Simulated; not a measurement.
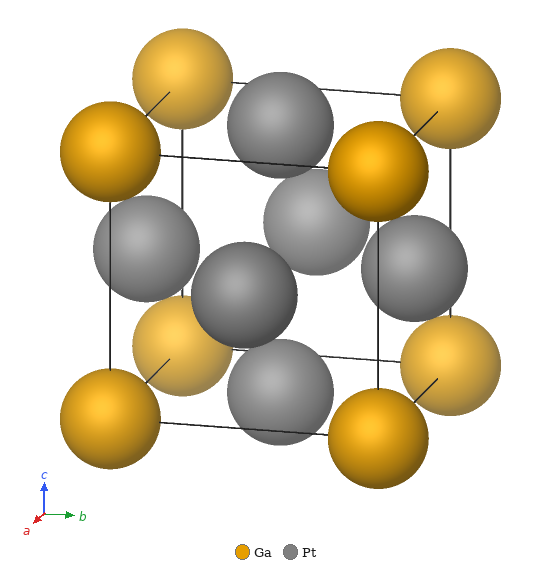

We look at a spheres-only model of the crystal slightly off an axis. One conventional unit cell is outlined, and atoms on its boundary appear in each equivalent place.

Unit-cell dimensions: a = 3.937 Å, b = 3.937 Å, c = 3.937 Å, α = 90.00°, β = 90.00°, γ = 90.00°.

What composition does the cell have?

GaPt$_{3}$. The cell holds 1 Ga, 3 Pt, counting shared atoms by their share.

Determine the space group.

Pm-3m (No. 221), with Ga on 1a and Pt on 3c.

Identify the structure type.

Cu₃Au (L1₂) type.

The structure was taken from a structure listed in the Materials Project, with elements exchanged, so it need not be a known form of the compound. The cell was then strained or its atoms displaced on purpose. The program was used for an electronic-structure calculation on it.

Cost: the PBE single point behind this (4 atoms in its input) needed 17 s of wall time on one thread (processor not recorded). The program was a development build.
